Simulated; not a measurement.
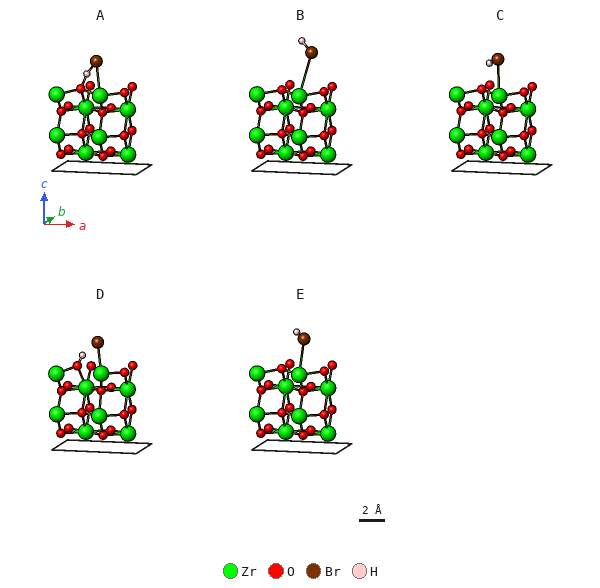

5 geometries from one constrained relaxation of a slab of composition Zr8HBrO16 (cut from the Fm-3m phase), in shuffled order. Style: ball-and-stick. Shown: the cell of the calculation, outlined in the plane, without the vacuum (origin shifted), slightly off an axis.

Case: 1 HBr a cell, tilted, over a bridge O-Zr site. The slab is the (1 1 0) face of ZrO2 with HBr on it. 12 atoms are held fixed.

Computed with DFT PBE+D3(BJ), scalar-relativistic, plane waves, PAW. (plane-wave cutoff 420 eV; k-point mesh 2 × 3 × 1; occupations gaussian; smearing width 0.05 eV; no spin polarisation; dipole correction; atoms relaxed in a fixed cell; force threshold 0.04 eV/Å; at most 100 steps)

**Order the frames from highest to lowest energy.**

B, E, C, A, D. They are steps 0, 6, 12, 19, 27, at +2.138 eV per cell of the calculation, +1.862 eV per cell of the calculation, +1.749 eV per cell of the calculation, +1.091 eV per cell of the calculation relative to the last. The atom that moves furthest is the H atom (3.64 Å at 31° to the normal (−c side)). Largest moves by element: H 3.64 Å, Br 1.46 Å, O 0.63 Å, Zr 0.29 Å. The lattice vectors keep their values. Some distances before and after: H–O 4.478 → 0.972 Å, Br–H 1.529 → 2.703 Å, Br–Zr 3.751 → 2.600 Å, O–Zr 2.192 → 3.034 Å. New near contacts form, among them: H–O (4.48 → 0.97 Å). Near contacts open, among them: Br–H (1.53 → 2.70 Å), O–Zr (2.19 → 3.03 Å). Among the angles between lasting bonds that change: O–Zr–O 116.2° → 92.9°, Zr–O–Zr 110.3° → 130.0°, O–Zr–O 110.3° → 91.7°. Over 27 geometry steps the energy falls by 2.138 eV per cell of the calculation. Largest force component left free by the constraints: 1.3 eV/Å at the start, 0.04 eV/Å at the end. Cost: 2.5 min on 4 threads of AMD EPYC 9R45 96-Core Processor (Zen 5) (shared host), peak memory 2 GiB.

Limits of the set-up: the periodic images lie only 5.1 Å apart, so the values are limited by the cell's size.
